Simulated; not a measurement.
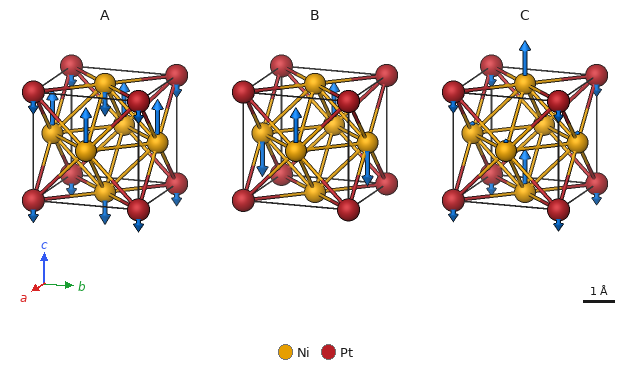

Three optical modes of a crystal of Ni$_{3}$Pt at the zone centre, in no order (one member of each degenerate set). The blue arrows give the relative displacements of the atoms. A ball-and-stick model of the cell of the calculation, seen slightly off an axis.

Theory: DFT PBE, scalar-relativistic, plane waves, PAW. Set-up: plane-wave cutoff 420 eV; k-point mesh 12 × 12 × 12; occupations gaussian; smearing width 0.2 eV; collinear spin.

The frequencies depend somewhat on the k-mesh and the smearing.

Question: Rank the modes by frequency, softest first.

Answer: C (149 cm⁻¹), B (211 cm⁻¹), A (247 cm⁻¹). C, T₁u: All motion is along c; the kinetic energy is shared as Ni 70 %, Pt 30 %. B, T₂u: The Pt atoms stay at rest; all motion is along c; atoms of one kind move against one another, with no net shift of their sublattice. A, T₁u: All motion is along c; the kinetic energy is shared as Ni 83 %, Pt 17 %. The crystal is metallic in this run.

The PBE phonon run behind this took 7.9 min of wall time on one thread of AMD EPYC 9R45 (Zen 5), with a peak memory of 2.5 GiB. The command was `dft run input.yaml --threads 1 --pin off --max-ram 2560MiB --backend cpu --events-out ev --progress --plain --runs-dir out`. The host was shared with other jobs. The program was a development build.
